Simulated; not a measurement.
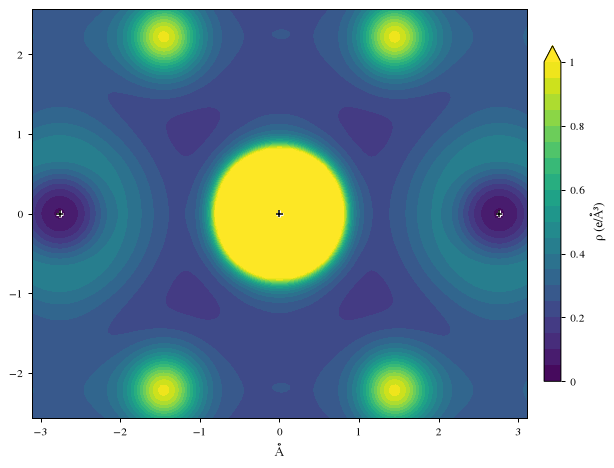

The valence pseudo-density on a plane through atoms (crosses mark nuclei in the plane).

Method: DFT LDA, scalar-relativistic, plane waves, PAW.

Candidates:
A. Ti3Si, a = 5.52 Å, b = 5.52 Å, c = 4.44 Å, α = 90.00°, β = 90.00°, γ = 120.00°. Space group P6₃/mmc; a cell that goes back to a database of computed crystals (as listed there, or changed since), not necessarily the ambient phase; computed without spin polarisation.
B. C, a = 2.49 Å, b = 2.49 Å, c = 30.76 Å, α = 90.00°, β = 90.00°, γ = 120.00°. Space group R-3m.

### Which candidate gave the map?

Candidate A: Ti3Si on the (100) plane of the conventional cell, which holds Ti and Si. Ti–Si (2.76 Å): ρ is about 0.25 e/Å³ halfway.

Of two timed runs behind this, the shorter needed 3.5 s of wall time and the longer 50 s, on 2 threads of Arm Neoverse V1 or Intel Xeon Platinum 8259CL (Skylake/Cascade Lake). Shared hosts; development build.
